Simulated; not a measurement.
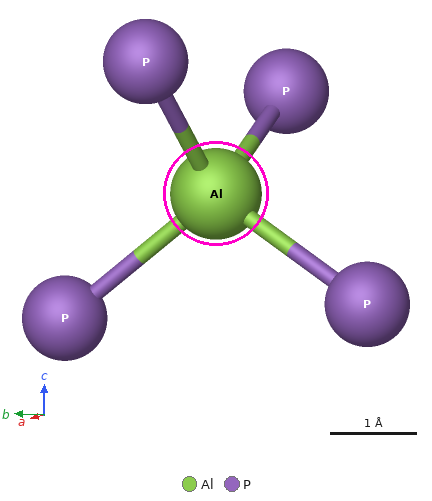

Perfect AlP. The picture is a ball-and-stick view of the atoms within 3.8 Å of one point, seen from a free direction.

The calculation used DFT PBE, scalar-relativistic, plane waves, PAW. Settings: plane-wave cutoff 420 eV; k-point mesh 2 × 2 × 2; occupations gaussian; smearing width 0.01 eV; mesh shifted by (0.5, 0.5, 0.5); collinear spin. The cell is small and the k-mesh coarse, so the numbers are rough. A uniform background neutralises the charged cell. The axes drawn are those of the host's conventional cell.

An aluminium atom is replaced by copper at the ringed place, in charge state −1. The supercell has 32 sites, and the atoms are relaxed at the host's cell.

How do the neighbours respond?

In the host the Al atom has 4 P at 2.38 Å; the Cu atom ends with 4 P at 2.33 Å. Of the host's atoms, a phosphorus atom moves furthest from its site, by 0.05 Å.

The relaxed defect, seen from the same direction:

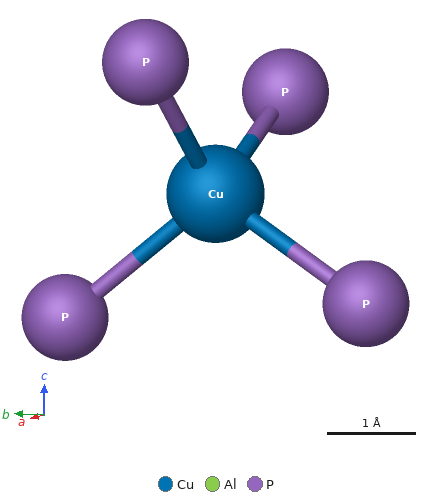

Wall time of the runs with 32 atoms in the input, where recorded: PBE single point, 3.9 s on 4 threads of Arm Neoverse V1; PBE relaxation, 28 s on 4 threads of Intel Xeon Platinum 8488C (Sapphire Rapids). This isn't a like-for-like benchmark. The machines were shared, and the program was a development build.
